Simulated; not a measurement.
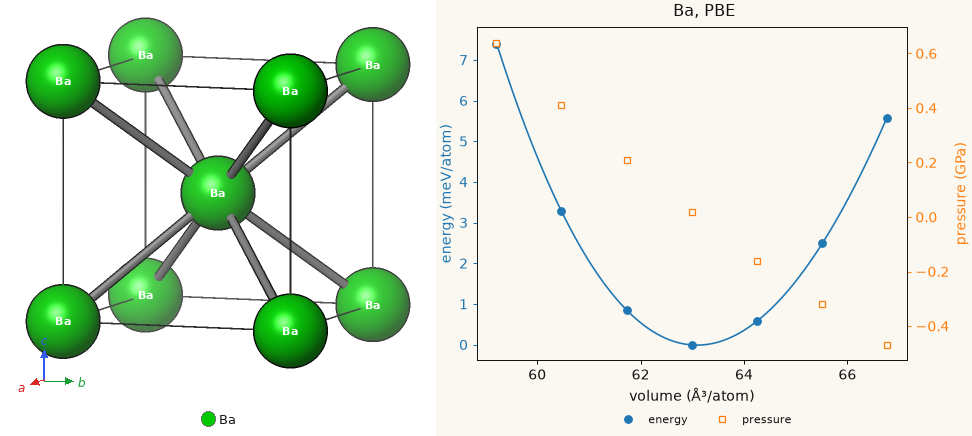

Figure. Energy and pressure against volume for Ba, space group Im-3m (No. 229). The conventional cell is drawn beside the plot.

A third-order Birch–Murnaghan fit gives V0 = 63.09 Å³/atom, B0 = 9.1 GPa and B′ = 3.4. The energy is 7.40 meV/atom at volume 59.21 Å³/atom and 5.57 meV/atom at 66.77 Å³/atom; the lowest computed point is at volume 62.99 Å³/atom (0.00 meV/atom), and no other minimum shows. The pressure falls from 0.64 GPa at volume 59.21 Å³/atom to −0.47 GPa at 66.77 Å³/atom, and changes sign near 63.1 Å³/atom.

How it was computed, with an electronic-structure code: plane-wave DFT, no spin polarisation; energies at scaled volumes of the given cell, shape and fractions fixed, counted from the fit's minimum, third-order Birch-Murnaghan fit. Level: PBE.

| setting | value |
| --- | --- |
| k mesh | 8×8×8 |
| occupations | Fermi–Dirac |
| smearing width | 0.05 eV |
| potentials | SSSP efficiency PAW |
| wave cutoff | 408.2 eV |
| density cutoff | 4082 eV |

Cell as given: a = 4.341 Å, b = 4.341 Å, c = 4.341 Å, α = 109.47°, β = 109.47°, γ = 109.47°; 1 atom.

Cost: the PBE equation of state behind this needed 4.6 s (wall time) on 2 threads of Arm Neoverse V2. The host was shared, so the time is rough. The program was a development build.
